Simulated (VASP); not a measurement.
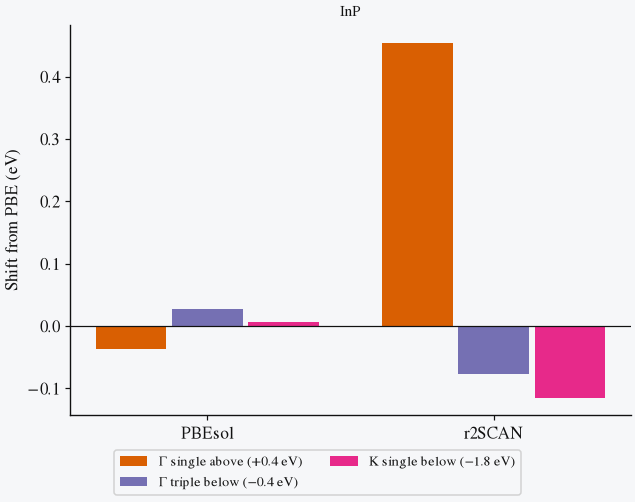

Levels near the Fermi level of rocksalt InP, space group Fm-3m, 2 atoms in the primitive cell (cubic a = 5.538 Å), a metal, by three methods on one cell, as shifts from PBE. Each level is counted from the Fermi level of its run and named by k point, degeneracy (spin aside) and side; the legend gives its PBE energy.

Question: Which method departs most from PBE, and how?

Answer: r2SCAN: it moves Γ single above by +0.45 eV, Γ triple below by −0.08 eV and K single below by −0.11 eV. At these levels the other method stays within 0.04 eV of PBE.

| method | Γ single above (eV) | Γ triple below (eV) | K single below (eV) |
| --- | --- | --- | --- |
| PBE | 0.42 | −0.37 | −1.76 |
| PBEsol | 0.39 | −0.34 | −1.75 |
| r2SCAN | 0.88 | −0.45 | −1.88 |

Settings. PBE: VASP PAW PBE potentials, release 64 (In_d, P), 8×8×8 k mesh, 520 eV cutoff, Gaussian smearing of 0.02 eV (VASP). PBEsol: VASP PAW PBE potentials, release 64 (In_d, P), 8×8×8 k mesh, 520 eV cutoff, Gaussian smearing of 0.02 eV (VASP). r2SCAN: VASP PAW PBE potentials, release 64 (In_d, P), 8×8×8 k mesh, 520 eV cutoff, Fermi-Dirac smearing of 0.05 eV (VASP 6.6.1). No run carries moments or holds spin-orbit coupling.

Spin-orbit coupling is left out, which matters for In. The usual form of InP is zincblende. PBEsol and r2SCAN: the PAW data sets were made with another functional. The meshes or smearings differ, which moves the Fermi levels by some hundredths of an eV or more.

Timing: 3 timed runs behind this (inputs of 2 atoms) took 64 s to 1.9 min of wall time each, on one MPI rank of Intel Xeon Platinum 8259CL (Skylake/Cascade Lake) or Intel Xeon Platinum 8559C (Emerald Rapids). Among them: r2SCAN single point, 1.9 min. Launch command: `mpirun -np 1 vasp_std > vasp.out`. The hosts were shared, so the times are rough.
